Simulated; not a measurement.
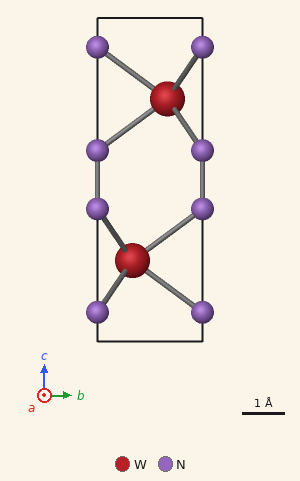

A scan of crystalline WN₂ (P6_3/mmc): the ratio of the cell's length along z to its lengths across, counted as 1 for the reference, is changed at fixed volume (a c/a path), with the atoms kept at their fractional coordinates. x, y and z are the Cartesian axes of the input. The picture shows the reference cell. Style: ball-and-stick. Shown: the cell of the calculation, repeated 1 × 1 × 1 with one cell outlined, along the a axis.

All numbers below come from DFT PBEsol, scalar-relativistic, plane waves, PAW. Settings: plane-wave cutoff 420 eV; k-point mesh 12 × 12 × 4; occupations gaussian; smearing width 0.05 eV; no spin polarisation. Energies (free energies at the smearing named) are counted from the relaxed crystal.

Input file:
```yaml
crystal:
  lattice:
    - [2.9015180686, 0.0, 0.0]
    - [-1.4507590343, 2.5127883569, 0.0]
    - [0.0, 0.0, 7.7396010868]
  atoms:
    - { symbol: W, position: [0.3333333333, 0.6666666667, 0.75] }
    - { symbol: W, position: [0.6666666667, 0.3333333333, 0.25] }
    - { symbol: "N", position: [0.0, 0.0, 0.9098686533] }
    - { symbol: "N", position: [0.0, 0.0, 0.0901313467] }
    - { symbol: "N", position: [0.0, 0.0, 0.4098686533] }
    - { symbol: "N", position: [0.0, 0.0, 0.5901313467] }
basis:
  ecutwfc: 420
kpoints:
  mp_grid: { grid: [12, 12, 4] }
hamiltonian:
  xc: pbesol
scf:
  occupations: { method: gaussian, width: 0.05 }
output:
  forces: true
  stress: true
  eigenvalues: true
```

Launched with:
```bash
dft run input.yaml --threads 1 --pin off --max-ram 2560MiB --backend cpu --events-out ev --progress --plain --runs-dir out
```

What energies does the calculation give (the relative ratio: 0.80, 0.85, 0.92, 0.96, 1.00, 1.05, 1.10, 1.20, 1.30)?

| axial ratio over its reference value | ΔE (meV/atom) |
| --- | --- |
| 0.80 | 738 |
| 0.85 | 388 |
| 0.92 | 101 |
| 0.96 | 24 |
| 1.00 | 0 |
| 1.05 | 34 |
| 1.10 | 127 |
| 1.20 | 456 |
| 1.30 | 920 |

Of the computed points the lowest is at the relative ratio 1.00, 0 meV/atom. The end points stand at 738 meV/atom (0.80) and 920 meV/atom (1.30). The distortion keeps the space group P6_3/mmc. At the relative ratio 1.30 the cell of the drawing goes a 2.902 → 2.659 Å, b 2.902 → 2.659 Å, c 7.740 → 9.219 Å. The band gap on the mesh, 1.32 eV in the reference, closes at 1.20, 1.30.

The computed profile:

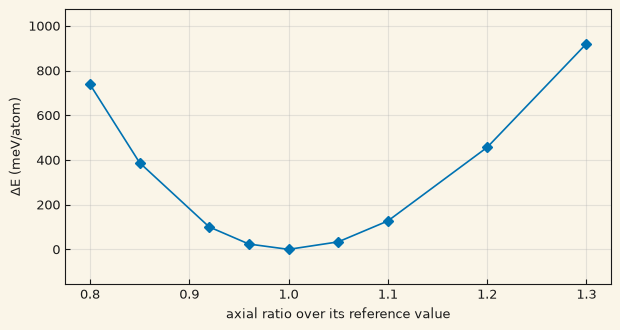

Time and hardware: 9 of the runs behind this (PBEsol single point; inputs of 6 atoms) took 3.5 to 7.6 s of wall time each (median 4.2 s), on one thread of Intel Xeon Platinum 8375C (Ice Lake). The hosts were shared, so the times are rough. The program was a development build.
